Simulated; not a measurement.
System: a slab cut from MoS₂ (slab content Mo₅S₁₀), space group R3m (No. 160).

The given structure:
```yaml
crystal:
  lattice:
    - [1.57156, 0.90734, 6.28329]
    - [-1.57156, 0.90734, 6.28329]
    - [0.00000, -1.81468, 6.28329]
  atoms:
    - { symbol: Mo, position: [0.00000, 0.00000, 0.00000] }
    - { symbol: S, position: [0.74931, 0.74931, 0.74931] }
    - { symbol: S, position: [0.58399, 0.58399, 0.58399] }
```

Input of one of the runs behind the figure:
```
crystal:
  lattice:
    - [3.1431208285, 0.0, 0.0]
    - [0.0, 6.5400926057, 0.0]
    - [0.0, 0.0, 26.7645412968]
  atoms:
    - { symbol: Mo, position: [0.5, 0.8845106974, 0.2802215034] }
    - { symbol: S, position: [0.0, 0.6170850377, 0.2966349274] }
    - { symbol: S, position: [0.0, 0.0748681501, 0.3289419666] }
    - { symbol: Mo, position: [0.0, 0.769026021, 0.3779306359] }
    - { symbol: S, position: [0.5, 0.5016003613, 0.3943440599] }
    - { symbol: S, position: [0.5, 0.9593834736, 0.4266510991] }
    - { symbol: Mo, position: [0.5, 0.6535413446, 0.4756397684] }
    - { symbol: S, position: [0.0, 0.3861156849, 0.4920531924] }
    - { symbol: S, position: [0.0, 0.8438987972, 0.5243602316] }
    - { symbol: Mo, position: [0.0, 0.5380566682, 0.5733489009] }
    - { symbol: S, position: [0.5, 0.2706310085, 0.5897623249] }
    - { symbol: S, position: [0.5, 0.7284141208, 0.6220693641] }
    - { symbol: Mo, position: [0.5, 0.4225719918, 0.6710580334] }
    - { symbol: S, position: [0.0, 0.1551463321, 0.6874714574] }
    - { symbol: S, position: [0.0, 0.6129294444, 0.7197784966] }
basis:
  ecutwfc: 420
kpoints:
  mp_grid: { grid: [8, 4, 1] }
hamiltonian:
  xc: pbesol
scf:
  occupations: { method: gaussian, width: 0.05 }
output:
  forces: true
  eigenvalues: true
  write_density: true
  write_potential: true
  elf: true
  volumetric_format: npy
relax:
  adjacent_minimum: "off"
  f_tol: 0.02
  max_steps: 60
efield:
  axis: 3
  dipole_correction: true
  ramp_width: 0.04
```

Run as:
```bash
dft run input.yaml --threads 2 --pin off --max-ram 5120MiB --backend cpu --events-out ev --progress --plain --runs-dir out
```

Computed with an electronic-structure code: spacing and rumpling of the atomic planes of a slab cut from the relaxed bulk cell along the Miller plane (conventional indices), bottom to top, after all atoms relax, plane waves with PAW datasets, Γ-centred k mesh. Level: PBEsol, no spin polarisation.

space group in which the indices count 160; Miller index h 0; Miller index k 1; Miller index l 2; top plane S; bottom plane Mo; planes 15; surface cell (1, 1); slab thickness as cut 11.76 Å; vacuum 15 Å; surface area 20.56 Å²; surface a 3.143 Å; surface b 6.54 Å; surface angle 90 °; slab atoms 15; wave cutoff 420 eV; k mesh 8×4×1; occupations Gaussian; smearing width 0.05 eV; boundary dipole corrected.

What does the calculation give for the spacing change of each pair of planes? The cases: 1–2; 2–3; 3–4; 4–5; 5–6; 6–7; 7–8; 8–9; 9–10; 10–11; 11–12; 12–13; 13–14; 14–15.

The least value, −0.328 Å, is that of 14–15, and the largest, 0.267 Å, that of 13–14.

```csv
pair of planes,spacing change (Å),spacing to next (Å),content of the two planes
1–2,-0.130,0.309,Mo and S
2–3,-0.004,0.861,S and S
3–4,0.035,1.347,S and Mo
4–5,0.016,0.456,Mo and S
5–6,-0.019,0.846,S and S
6–7,0.016,1.327,S and Mo
7–8,0.027,0.466,Mo and S
8–9,-0.040,0.825,S and S
9–10,0.025,1.336,S and Mo
10–11,0.060,0.500,Mo and S
11–12,-0.094,0.771,S and S
12–13,0.047,1.358,S and Mo
13–14,0.267,0.706,Mo and S
14–15,-0.328,0.536,S and S
```

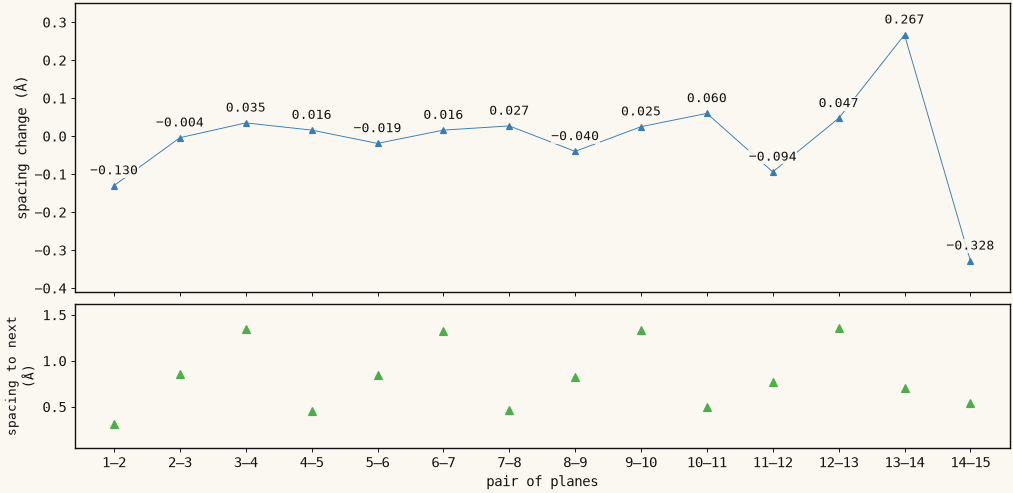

Caveats: polar or open-shell cut of an insulator, not reconstructed; xc potential rough in thin density.

Wall-clock times with 15 atoms in the input, where recorded: PBEsol single point, 67 s; PBEsol relaxation, 6.2 min. They ran on 2 threads of Intel Xeon at 2.7 GHz. This isn't a like-for-like benchmark. The hosts were shared, so the times are rough. The program was a development build.
